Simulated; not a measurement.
# Zr$_{16}$NO$_{31}$: geometry relaxation (part 1 of 4)

- system: Zr$_{16}$NO$_{31}$ (defect cell, 48 atoms in the cell)
- method: DFT PBE, scalar-relativistic, plane waves, PAW, spin-polarised

The structure derives from a Materials Project entry. It belongs to a series of runs on one base structure; here: N on a O site (a), charge +0, atoms relaxed at the host's cell.

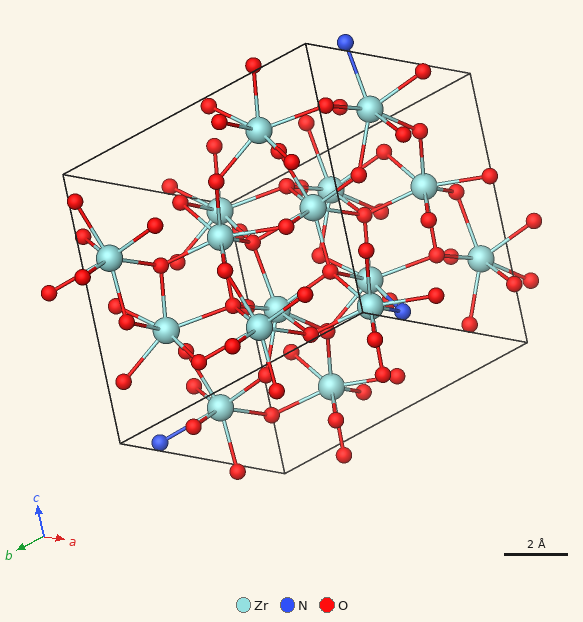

The starting structure (ball-and-stick view of the cell of the calculation, seen at an oblique angle; bonded neighbours outside the cell are drawn too). An atom can appear more than once, as a periodic image. Near neighbours in the periodic cell (some may lie outside the picture): Zr has 1 N at 2.14 to 2.30 Å and 6 O at 2.04 to 2.30 Å; Zr has 7 O at 2.04 to 2.30 Å; N has 4 Zr at 2.14 to 2.30 Å; O has 4 Zr at 2.14 to 2.30 Å; O has 3 Zr at 2.04 to 2.18 Å.

### The input
```yaml
crystal:
  lattice:
    - [5.323793471, -5.0980965452, -5.1279674097]
    - [-5.323793471, -5.0980965452, 5.1279674097]
    - [-5.323793471, 5.0980965452, -5.1279674097]
  atoms:
    - { symbol: Zr, position: [0.257932242, 0.1175802448, 0.1097479879], spin: 0.167 }
    - { symbol: Zr, position: [0.757932242, 0.1175802448, 0.6097479879] }
    - { symbol: Zr, position: [0.757932242, 0.6175802448, 0.1097479879] }
    - { symbol: Zr, position: [0.257932242, 0.6175802448, 0.6097479879] }
    - { symbol: Zr, position: [0.4921677431, 0.101815746, 0.8597479879], spin: 0.167 }
    - { symbol: Zr, position: [0.9921677431, 0.101815746, 0.3597479879] }
    - { symbol: Zr, position: [0.9921677431, 0.601815746, 0.8597479879] }
    - { symbol: Zr, position: [0.4921677431, 0.601815746, 0.3597479879] }
    - { symbol: Zr, position: [0.7421677431, 0.8824197552, 0.8903519972] }
    - { symbol: Zr, position: [0.2421677431, 0.8824197552, 0.3903519972] }
    - { symbol: Zr, position: [0.2421677431, 0.3824197552, 0.8903519972] }
    - { symbol: Zr, position: [0.7421677431, 0.3824197552, 0.3903519972], spin: 0.167 }
    - { symbol: Zr, position: [0.507932242, 0.898184254, 0.1403519972], spin: 0.167 }
    - { symbol: Zr, position: [0.007932242, 0.898184254, 0.6403519972] }
    - { symbol: Zr, position: [0.007932242, 0.398184254, 0.1403519972] }
    - { symbol: Zr, position: [0.507932242, 0.398184254, 0.6403519972] }
    - { symbol: "N", position: [0.5165552437, 0.1543020715, 0.136252378], spin: 0.167 }
    - { symbol: O, position: [0.0165552437, 0.1543020715, 0.636252378] }
    - { symbol: O, position: [0.0165552437, 0.6543020715, 0.136252378] }
    - { symbol: O, position: [0.5165552437, 0.6543020715, 0.636252378] }
    - { symbol: O, position: [0.2302189301, 0.8502898998, 0.0154644443], spin: 0.167 }
    - { symbol: O, position: [0.7302189301, 0.8502898998, 0.5154644443] }
    - { symbol: O, position: [0.7302189301, 0.3502898998, 0.0154644443] }
    - { symbol: O, position: [0.2302189301, 0.3502898998, 0.5154644443] }
    - { symbol: O, position: [0.6651745445, 0.0352455142, 0.7654644443] }
    - { symbol: O, position: [0.1651745445, 0.0352455142, 0.2654644443] }
    - { symbol: O, position: [0.1651745445, 0.5352455142, 0.7654644443] }
    - { symbol: O, position: [0.6651745445, 0.5352455142, 0.2654644443] }
    - { symbol: O, position: [0.4819503066, 0.8696971343, 0.886252378] }
    - { symbol: O, position: [0.9819503066, 0.8696971343, 0.386252378] }
    - { symbol: O, position: [0.9819503066, 0.3696971343, 0.886252378] }
    - { symbol: O, position: [0.4819503066, 0.3696971343, 0.386252378] }
    - { symbol: O, position: [0.4802189301, 0.9647544858, 0.3799290303] }
    - { symbol: O, position: [0.9802189301, 0.9647544858, 0.8799290303] }
    - { symbol: O, position: [0.9802189301, 0.4647544858, 0.3799290303] }
    - { symbol: O, position: [0.4802189301, 0.4647544858, 0.8799290303] }
    - { symbol: O, position: [0.7319503066, 0.8456979285, 0.1122531723] }
    - { symbol: O, position: [0.2319503066, 0.8456979285, 0.6122531723] }
    - { symbol: O, position: [0.2319503066, 0.3456979285, 0.1122531723] }
    - { symbol: O, position: [0.7319503066, 0.3456979285, 0.6122531723] }
    - { symbol: O, position: [0.9151745445, 0.1497101002, 0.1299290303] }
    - { symbol: O, position: [0.4151745445, 0.1497101002, 0.6299290303] }
    - { symbol: O, position: [0.4151745445, 0.6497101002, 0.1299290303] }
    - { symbol: O, position: [0.9151745445, 0.6497101002, 0.6299290303] }
    - { symbol: O, position: [0.7665552437, 0.1303028657, 0.3622531723] }
    - { symbol: O, position: [0.2665552437, 0.1303028657, 0.8622531723] }
    - { symbol: O, position: [0.2665552437, 0.6303028657, 0.3622531723] }
    - { symbol: O, position: [0.7665552437, 0.6303028657, 0.8622531723] }
  host:
    lattice:
      - [5.323793471, 0.0, 0.0]
      - [0.0, 5.0980965452, 0.0]
      - [0.0, 0.0, 5.1279674097]
    atoms:
      - { symbol: Zr, position: [0.0306040092, 0.7342355012, 0.7499000149] }
      - { symbol: Zr, position: [0.5306040092, 0.2657644988, 0.7499000149] }
      - { symbol: Zr, position: [0.9693959908, 0.2657644988, 0.2499000149] }
      - { symbol: Zr, position: [0.4693959908, 0.7342355012, 0.2499000149] }
      - { symbol: O, position: [0.2260007942, 0.4653950629, 0.5014944497] }
      - { symbol: O, position: [0.364464586, 0.9349556144, 0.6046065254] }
      - { symbol: O, position: [0.864464586, 0.0650443856, 0.6046065254] }
      - { symbol: O, position: [0.7260007942, 0.5346049371, 0.5014944497] }
      - { symbol: O, position: [0.135535414, 0.9349556144, 0.1046065254] }
      - { symbol: O, position: [0.7739992058, 0.5346049371, 0.0014944497] }
      - { symbol: O, position: [0.635535414, 0.0650443856, 0.1046065254] }
      - { symbol: O, position: [0.2739992058, 0.4653950629, 0.0014944497] }
basis:
  ecutwfc: 420
  xc_grid: 2
kpoints:
  mp_grid: { grid: [2, 2, 2], shift: [0.5, 0.5, 0.5] }
hamiltonian:
  xc: pbe
scf:
  occupations: { method: gaussian, width: 0.01 }
output:
  forces: true
  stress: false
  eigenvalues: true
  populations: true
  charged_corrections:
    defect_position: [0.51655524, 0.15430207, 0.13625238]
    epsilon: [[24.1194, 0.0, 0.0], [0.0, 32.312, 0.0], [0.0, 0.0, 30.5093]]
  write_density: true
  write_potential: true
  elf: true
  volumetric_format: npy
magnetization:
  spin_polarized: true
relax:
  adjacent_minimum: "off"
  f_tol: 0.025
  max_steps: 45
```

Run as:
```bash
dft run input.yaml --threads 4 --pin off --max-ram 10240MiB --backend cpu --events-out ev --progress --plain --runs-dir out
```

### Output
```
Engine: dft, aarch64-unknown-linux-gnu
Pseudopotentials: kind: paw
Pseudopotential: Zr, paw, valence charge 12, recommended cutoff 420 eV (normal), Zr.paw
Pseudopotential: N, paw, valence charge 5, recommended cutoff 420 eV (normal), N.paw
Pseudopotential: O, paw, valence charge 6, recommended cutoff 420 eV (normal), O.paw
Functional definition: PBE
  parameter kappa = 0.804
  parameter beta = 0.06672455060314922
  exchange = pbe_x(kappa = kappa, mu = beta*pi^2/3)
  correlation = pbe_c(beta = beta)
Crystal: 48 atoms, lattice volume = 556.717 Å³
Basis set: ecut = 420 eV, 10829 PW (Γ), exchange–correlation on 128×128×128 points (8 copies of the dense FFT grid, shifted against one another)
Bands: 241, of which v1, the nominal top of the filled ones, is band 192 counted from 1 (191 counted from 0)
Symmetry: 1 space group operations
Space group: P1 (ITA 1), of the structure as read, at distance tolerance 8.2e-5 Å
Magnetic group: BNS 1.1 (UNI 1), of the structure as read, at distance tolerance 8.2e-5 Å
k-points: 4 of 8 (time reversal used)
Non-local potential: Zr, projectors of the file, l = 0: 3, l = 1: 2, l = 2: 2, l = 3: 2
Non-local potential: N, projectors of the file, l = 0: 2, l = 1: 2, l = 2: 1
Non-local potential: O, projectors of the file, l = 0: 2, l = 1: 2, l = 2: 1
PAW form: soft (Blöchl's): semilocal exchange-correlation on the pseudo side does not see the compensation charge
PAW one-centre angular grid: Zr, 590 points (default); XC on 64 Gauss nodes
PAW one-centre angular grid: N, 110 points (default); XC on 64 Gauss nodes
PAW one-centre angular grid: O, 110 points (default); XC on 64 Gauss nodes
Initial density: superposition of atomic densities (chi_scale 0.1, normalization cell, long waves kept (reshape's long-wave potential 0.16 eV rms))
Starting moments: Σ|m| = 1.002 μB on 6 of 48 sites
Initial wavefunctions: pseudopotential atomic-orbital guess
Functional: x = pbe(κ = 0.804, μ = 0.2195149727645171), c = pbe(β = 0.06672455060314922)
SCF iter   1: F=—  HF=-84992.194564 eV  |F-HF|=—  |Δ(HF+E_count)|=         —  Δρ=3.15e-2 (↑2.96e-2 ↓3.15e-2)  dr2=2.32e1  dr2_m=2.19e-1  M=1.000 μB ∫|m|=1.058 μB  β_m=0.30  ethr=3.10e-3  ⟨swp⟩=4.8  Hψ=6882  notcnv=0  defer=139
Mixer restart at iter 1: flushing history
preconditioner: auto → Resta (q_TF=auto, 2.563 Å⁻¹)  ε∞=4.1  [insulator: Δε(μ)=0.089 eV  Ē_g=16.644 eV  σ=0.010 eV  W_gap=1.00  n_scr=156 (ndim 8)  ℏωp=29.5 eV  f_vac=0.000  D(μ)=0.00/eV (n_scr^D=0)  ε∞_Penn≈4.1]
spin=Collinear: Resta preconditioning applied to the charge; magnetization (m = ρ↑ − ρ↓) channel mixes plain (no charge-response kernel on spin).
SCF iter   2: F=—  HF=-84993.363932 eV  |F-HF|=—  |Δ(HF+E_count)|=    1.17e0  Δρ=2.11e-2 (↑2.11e-2 ↓2.08e-2)  dr2=1.02e1  dr2_m=7.54e-2  M=1.000 μB ∫|m|=1.034 μB  β_m=0.54  ethr=3.10e-3  ⟨swp⟩=2.0  Hψ=3045  notcnv=0  defer=347
SCF iter   3: F=—  HF=-84996.507213 eV  |F-HF|=—  |Δ(HF+E_count)|=         —  Δρ=1.03e-2 (↑7.74e-3 ↓1.03e-2)  dr2=1.37e0  dr2_m=8.37e-2  M=1.000 μB ∫|m|=1.054 μB  β_m=0.54  ethr=2.67e-3  ⟨swp⟩=2.4  Hψ=3047  notcnv=0  defer=348
Mixer restart at iter 3: flushing history
SCF iter   4: F=—  HF=-84996.689184 eV  |F-HF|=—  |Δ(HF+E_count)|=   1.82e-1  Δρ=7.22e-3 (↑4.76e-3 ↓7.22e-3)  dr2=4.65e-1  dr2_m=5.32e-2  M=1.000 μB ∫|m|=1.071 μB  β_m=0.77  ethr=3.58e-4  ⟨swp⟩=2.0  Hψ=2785  notcnv=0  defer=348
SCF iter   5: F=—  HF=-84996.881341 eV  |F-HF|=—  |Δ(HF+E_count)|=   1.92e-1  Δρ=4.47e-3 (↑3.69e-3 ↓4.47e-3)  dr2=3.11e-1  dr2_m=1.09e-2  M=1.000 μB ∫|m|=1.098 μB  β_m=0.68  ethr=1.21e-4  ⟨swp⟩=2.0  Hψ=2875  notcnv=0  defer=348
SCF iter   6: F=—  HF=-84996.852754 eV  |F-HF|=—  |Δ(HF+E_count)|=   2.86e-2  Δρ=1.14e-3 (↑8.08e-4 ↓1.14e-3)  dr2=1.07e-2  dr2_m=1.81e-3  M=1.000 μB ∫|m|=1.112 μB  β_m=0.81  ethr=8.11e-5  ⟨swp⟩=2.0  Hψ=3119  notcnv=0  defer=348
SCF iter   7: F=—  HF=-84996.862646 eV  |F-HF|=—  |Δ(HF+E_count)|=         —  Δρ=9.67e-4 (↑6.39e-4 ↓9.67e-4)  dr2=1.07e-2  dr2_m=6.49e-4  M=1.000 μB ∫|m|=1.109 μB  β_m=0.81  ethr=2.79e-6  ⟨swp⟩=2.0  Hψ=2996  notcnv=0  defer=348
Mixer restart at iter 7: flushing history
SCF iter   8: F=—  HF=-84996.864752 eV  |F-HF|=—  |Δ(HF+E_count)|=   2.11e-3  Δρ=9.98e-4 (↑7.95e-4 ↓9.98e-4)  dr2=1.57e-2  dr2_m=1.75e-4  M=1.000 μB ∫|m|=1.109 μB  β_m=0.60  ethr=2.78e-6  ⟨swp⟩=2.0  Hψ=3070  notcnv=0  defer=348
SCF iter   9: F=—  HF=-84996.861846 eV  |F-HF|=—  |Δ(HF+E_count)|=   2.91e-3  Δρ=3.11e-4 (↑1.06e-4 ↓3.11e-4)  dr2=3.85e-4  dr2_m=1.60e-4  M=1.000 μB ∫|m|=1.109 μB  β_m=0.81  ethr=2.78e-6  ⟨swp⟩=2.0  Hψ=2952  notcnv=0  defer=348
SCF iter  10: F=—  HF=-84996.862201 eV  |F-HF|=—  |Δ(HF+E_count)|=   3.55e-4  Δρ=1.90e-4 (↑1.40e-4 ↓1.90e-4)  dr2=4.35e-4  dr2_m=2.20e-5  M=1.000 μB ∫|m|=1.109 μB  β_m=0.66  ethr=1.01e-7  ⟨swp⟩=2.1  Hψ=3058  notcnv=0  defer=348
SCF iter  11: F=—  HF=-84996.862160 eV  |F-HF|=—  |Δ(HF+E_count)|=   4.11e-5  Δρ=5.64e-5 (↑2.87e-5 ↓5.64e-5)  dr2=1.86e-5  dr2_m=4.67e-6  M=1.000 μB ∫|m|=1.109 μB  β_m=0.78  ethr=1.01e-7  ⟨swp⟩=2.0  Hψ=2936  notcnv=0  defer=348
SCF iter  12: F=—  HF=-84996.862165 eV  |F-HF|=—  |Δ(HF+E_count)|=   5.81e-6  Δρ=2.67e-5 (↑2.35e-5 ↓2.67e-5)  dr2=8.47e-6  dr2_m=5.98e-7  M=1.000 μB ∫|m|=1.109 μB  β_m=0.74  ethr=4.86e-9  ⟨swp⟩=2.0  Hψ=3008  notcnv=0  defer=348
SCF iter  13: F=-84996.862168 eV  HF=-84996.862168 eV  |F-HF|=5.45e-7  |Δ(HF+E_count)|=   3.10e-6  Δρ=9.75e-6 (↑7.43e-6 ↓9.75e-6)  dr2=1.56e-6  dr2_m=4.81e-8  M=1.000 μB ∫|m|=1.109 μB  ethr=2.21e-9  ⟨swp⟩=14.6  Hψ=15779  notcnv=0
SCF 1 converged in 13 iterations: F = -84996.862168 eV  dr2 = 1.56e-6
  greatest PAW one-centre occupation: 0.995 electrons in one spin orbital (limit 2), on the Zr atom at site 12 (counted from 0), in its partial waves of l = 0
relax step   1: F+E_penalty+E_count = -84996.86216793 eV  Δ(F+E_penalty+E_count) = +0.000e0 eV  max|allowed force component| = 7.930e-1 eV/Å  Δτ_max = 0.0000 Å  (13 SCF iters, dr2 threshold 1.56e-5 eV, accepted)
Initial density: handed on by an earlier stage of this run
Starting moments: Σ|m| = 1.002 μB on 6 of 48 sites; this step starts from the density that it was given
Initial wavefunctions: those handed on with the density
iter 1 solved again at ethr=2.35e-5 eV; its pass at ethr=3.10e-3 eV (dr2=9.00e-2 eV) is discarded
SCF iter   1: F=—  HF=-84996.915995 eV  |F-HF|=—  |Δ(HF+E_count)|=         —  Δρ=4.21e-3 (↑2.15e-3 ↓4.21e-3)  dr2=9.12e-2  dr2_m=2.26e-2  M=1.000 μB ∫|m|=1.116 μB  β_m=0.65  ethr=2.35e-5  ⟨swp⟩=2.0  Hψ=5252  notcnv=0  defer=344
preconditioner: auto → Resta (q_TF=auto, 2.563 Å⁻¹)  ε∞=4.2  [insulator: Δε(μ)=0.450 eV  Ē_g=16.542 eV  σ=0.010 eV  W_gap=1.00  n_scr=156 (ndim 8)  ℏωp=29.5 eV  f_vac=0.004  D(μ)=0.00/eV (n_scr^D=0)  ε∞_Penn≈4.2]
spin=Collinear: Resta preconditioning applied to the charge; magnetization (m = ρ↑ − ρ↓) channel mixes plain (no charge-response kernel on spin).
SCF iter   2: F=—  HF=-84996.936442 eV  |F-HF|=—  |Δ(HF+E_count)|=   2.04e-2  Δρ=1.61e-3 (↑1.00e-3 ↓1.61e-3)  dr2=1.43e-2  dr2_m=4.15e-3  M=1.000 μB ∫|m|=1.113 μB  β_m=0.58  ethr=2.35e-5  ⟨swp⟩=2.5  Hψ=2802  notcnv=0  defer=344
SCF iter   3: F=—  HF=-84996.941625 eV  |F-HF|=—  |Δ(HF+E_count)|=   5.18e-3  Δρ=8.27e-4 (↑4.74e-4 ↓8.27e-4)  dr2=5.63e-3  dr2_m=7.60e-4  M=1.000 μB ∫|m|=1.113 μB  β_m=0.57  ethr=3.73e-6  ⟨swp⟩=2.5  Hψ=2933  notcnv=0  defer=344
SCF iter   4: F=—  HF=-84996.941714 eV  |F-HF|=—  |Δ(HF+E_count)|=   8.92e-5  Δρ=3.05e-4 (↑1.79e-4 ↓3.05e-4)  dr2=5.77e-4  dr2_m=1.29e-4  M=1.000 μB ∫|m|=1.113 μB  β_m=0.69  ethr=1.47e-6  ⟨swp⟩=2.0  Hψ=2828  notcnv=0  defer=344
SCF iter   5: F=—  HF=-84996.941890 eV  |F-HF|=—  |Δ(HF+E_count)|=   1.75e-4  Δρ=1.63e-4 (↑8.28e-5 ↓1.63e-4)  dr2=1.56e-4  dr2_m=3.56e-5  M=1.000 μB ∫|m|=1.113 μB  β_m=0.70  ethr=1.51e-7  ⟨swp⟩=2.0  Hψ=2814  notcnv=0  defer=344
SCF iter   6: F=—  HF=-84996.941922 eV  |F-HF|=—  |Δ(HF+E_count)|=   3.26e-5  Δρ=9.99e-5 (↑3.44e-5 ↓9.99e-5)  dr2=4.78e-5  dr2_m=1.44e-5  M=1.000 μB ∫|m|=1.113 μB  β_m=0.84  ethr=4.08e-8  ⟨swp⟩=2.0  Hψ=2939  notcnv=0  defer=344
iter 7 did not close the SCF: its close was put off for a magnetic moment that had not settled (scf_convergence_deferred on its scf_iter line)
SCF iter   7: F=-84996.941920 eV  HF=-84996.941934 eV  |F-HF|=1.36e-5  |Δ(HF+E_count)|=   1.16e-5  Δρ=3.35e-5 (↑3.10e-5 ↓3.35e-5)  dr2=1.71e-5  dr2_m=8.10e-7  M=1.000 μB ∫|m|=1.113 μB  β_m=0.82  ethr=1.03e-8  ⟨swp⟩=14.2  Hψ=16054  notcnv=0
SCF iter   8: F=-84996.941931 eV  HF=-84996.941933 eV  |F-HF|=2.30e-6  |Δ(HF+E_count)|=   1.26e-6  Δρ=1.19e-5 (↑1.04e-5 ↓1.19e-5)  dr2=2.69e-6  dr2_m=7.95e-8  M=1.000 μB ∫|m|=1.113 μB  ethr=4.48e-9  ⟨swp⟩=7.0  Hψ=13390  notcnv=0
SCF 2 converged in 8 iterations: F = -84996.941931 eV  dr2 = 2.69e-6
[... from here on the iterations of each SCF are left out, up to the last one ...]
relax step   2: F+E_penalty+E_count = -84996.94193054 eV  Δ(F+E_penalty+E_count) = -7.976e-2 eV  max|allowed force component| = 4.364e-1 eV/Å  Δτ_max = 0.0854 Å  (8 SCF iters, dr2 threshold 3.93e-5 eV, accepted)
[... from here on the SCF iterations and repeated set-up lines of each step are left out, up to the last step ...]
SCF 3 converged in 6 iterations: F = -84996.966530 eV  dr2 = 2.10e-6
relax step   3: F+E_penalty+E_count = -84996.96652959 eV  Δ(F+E_penalty+E_count) = -2.460e-2 eV  max|allowed force component| = 2.646e-1 eV/Å  Δτ_max = 0.0199 Å  (6 SCF iters, dr2 threshold 1.19e-5 eV, accepted)
SCF 4 converged in 6 iterations: F = -84996.978165 eV  dr2 = 3.34e-6
relax step   4: F+E_penalty+E_count = -84996.97816478 eV  Δ(F+E_penalty+E_count) = -1.164e-2 eV  max|allowed force component| = 1.266e-1 eV/Å  Δτ_max = 0.0461 Å  (6 SCF iters, dr2 threshold 2.12e-5 eV, accepted)
SCF 5 converged in 7 iterations: F = -84996.983118 eV  dr2 = 1.76e-7
relax step   5: F+E_penalty+E_count = -84996.98311831 eV  Δ(F+E_penalty+E_count) = -4.954e-3 eV  max|allowed force component| = 3.256e-2 eV/Å  Δτ_max = 0.0159 Å  (7 SCF iters, dr2 threshold 3.67e-6 eV, accepted)
```

The PBE relaxation behind this (48 atoms in its input) took 9 min on 4 threads of Arm Neoverse V1, with a peak memory of 3 GiB. The machine was shared, so the time is rough. The program was a development build.
